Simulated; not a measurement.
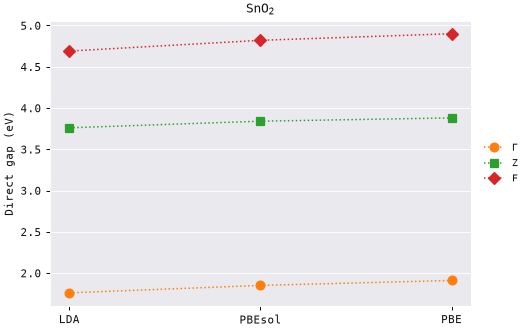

Direct gap at each named k point, by several methods on one cell of SnO2, space group R-3m, 3 atoms in the primitive cell, volume scaled by a factor 1.02; a = 3.256 Å, c = 14.497 Å (hexagonal axes). All runs are without spin-orbit coupling and carry no moments. In reduced coordinates of the cell that was run, Z is (0.5, 0.5, 0.5) and F is (0.5, 0.5, 0). The smallest gap is indirect or lies off these points.

| method | program | Γ (eV) | Z (eV) | F (eV) |
| --- | --- | --- | --- | --- |
| LDA | unnamed code | 1.76 | 3.76 | 4.69 |
| PBEsol | unnamed code | 1.85 | 3.84 | 4.82 |
| PBE | unnamed code | 1.91 | 3.88 | 4.90 |

> One method is left out: r2SCAN. Predict its row. It was run as: r2SCAN, built-in PAW, 10×10×10 k mesh, 500 eV cutoff, Fermi-Dirac smearing of 0.05 eV.

A meta-GGA of this kind opens the gap over the LDA and GGA values shown, the highest of which is 1.91 eV (PBE) at Γ. r2SCAN gives 2.39 eV at Γ, 4.36 eV at Z and 5.54 eV at F, which is +0.48 eV from PBE at Γ.

> Does r2SCAN open these direct gaps by one amount over PBE?

The shifts are +0.48 eV at Γ, +0.48 eV at Z and +0.64 eV at F, and at points that aren't plotted +0.67 eV (L): over the named points that both runs hold, a spread of 0.19 eV on a mean of 0.57 eV, so one shift describes them only roughly.

> How do the methods rank at Γ?

From low to high: LDA 1.76, PBEsol 1.85, PBE 1.91, r2SCAN 2.39 eV.

Settings. LDA: built-in PAW, 10×10×10 k mesh, 420 eV cutoff, Fermi-Dirac smearing of 0.05 eV. PBEsol: built-in PAW, 10×10×10 k mesh, 420 eV cutoff, Fermi-Dirac smearing of 0.05 eV. PBE: built-in PAW, 10×10×10 k mesh, 420 eV cutoff, Fermi-Dirac smearing of 0.05 eV.

LDA, GGA and most meta-GGA functionals understate gaps. The usual form of SnO2 is rutile. LDA, PBEsol and r2SCAN: the PAW data sets were made with another functional. Over all k points computed the smallest gap is 1.65 eV in LDA, 1.75 eV in PBEsol, 1.81 eV in PBE and 2.30 eV in r2SCAN, from the valence top at (0, 0.2, −0.2) in reduced coordinates to the conduction bottom at Γ. In reduced coordinates of the cell that was run, L is (0.5, 0, 0).

Wall time of the runs with 3 atoms in the input: LDA single point, 1.9 s on 2 threads; PBE single point, 3.8 s on 2 threads; PBEsol single point, 6.1 s on one thread; r2SCAN single point, 6.6 s on 2 threads. They ran on various Arm Neoverse and Intel Xeon processors. Launch command of the longest: `dft run input.yaml --threads 2 --pin off --max-ram 5632MiB --backend cpu --events-out ev --progress --plain --runs-dir out`. The times give a sense of scale, and aren't a controlled comparison. The hosts were shared, so the times are rough. The program was a development build.
